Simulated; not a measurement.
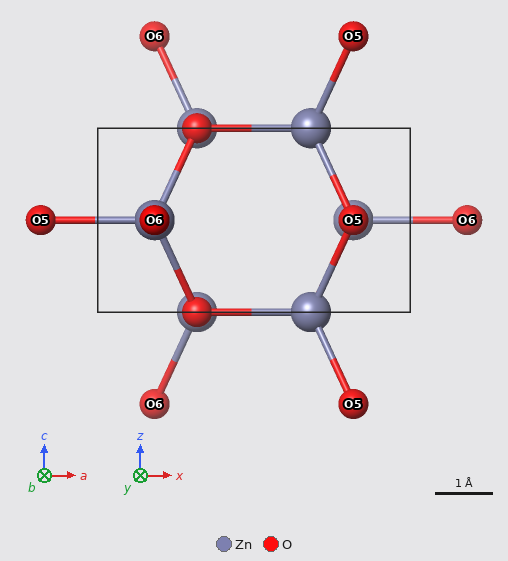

Solid ZnO (P4_2/mnm): the cell is strained in shear in the xz plane, with the atoms kept at their fractional coordinates. x, y and z are the Cartesian axes of the input. The picture shows the reference cell. A ball-and-stick model of the cell of the calculation, seen along the b axis.

These are results of DFT PBEsol, scalar-relativistic, plane waves, PAW, not measurements. Settings: plane-wave cutoff 420 eV; k-point mesh 6 × 6 × 8; occupations gaussian; smearing width 0.05 eV; no spin polarisation. Energies (free energies at the smearing named) are counted from the relaxed crystal.

```xyz
8
Lattice="5.5135 0.0000 0.0000 0.0000 5.5135 0.0000 0.0000 0.0000 3.2425" Properties=species:S:1:pos:R:3 pbc="T T T"
Zn    1.0039    1.0039    1.6212
Zn    4.5096    4.5096    1.6212
Zn    3.7606    1.7529    0.0000
Zn    1.7529    3.7606    0.0000
O     4.5099    1.0036    1.6212
O     1.0036    4.5099    1.6212
O     3.7603    3.7603    0.0000
O     1.7531    1.7531    0.0000
```

What energies does the calculation give (the strain: −0.0600, −0.0450, −0.0300, −0.0150, 0.0000, 0.0075, 0.0150, 0.0225, 0.0300, 0.0375, 0.0450, 0.0525, 0.0600)?

```tsv
engineering shear strain	energy change (meV/atom)
−0.0600	9.9
−0.0450	5.6
−0.0300	2.5
−0.0150	0.6
0.0000	0.0
0.0075	0.1
0.0150	0.6
0.0225	1.4
0.0300	2.5
0.0375	3.9
0.0450	5.6
0.0525	7.6
0.0600	9.9
```

Points that are alike by symmetry were computed once.

Of the computed points the lowest is at the strain 0.00, 0.0 meV/atom. The curvature at zero strain, (1/V) d²E/dε², is about 69 GPa; it is C₅₅ with clamped ions. The distortion takes the space group from P4_2/mnm to P2_1/c. At the strain −0.06 the cell of the drawing goes a 5.513 → 5.516 Å, c 3.242 → 3.244 Å, β 90.0° → 93.4°.

As a plot (hollow markers are points alike by symmetry):

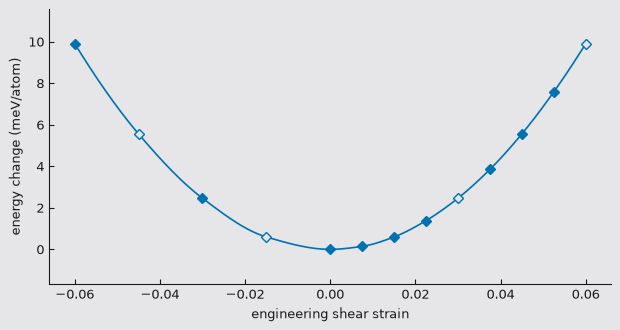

Run times: 9 of the runs behind this (PBEsol single point; inputs of 8 atoms) took 9.8 to 18 s of wall time each (median 14 s), on 2 threads of Intel Xeon at 2.7 GHz. Launch command: `dft run input.yaml --threads 2 --pin off --max-ram 5120MiB --backend cpu --events-out ev --progress --plain --runs-dir out`. The hosts were shared with other jobs. The program was a development build.
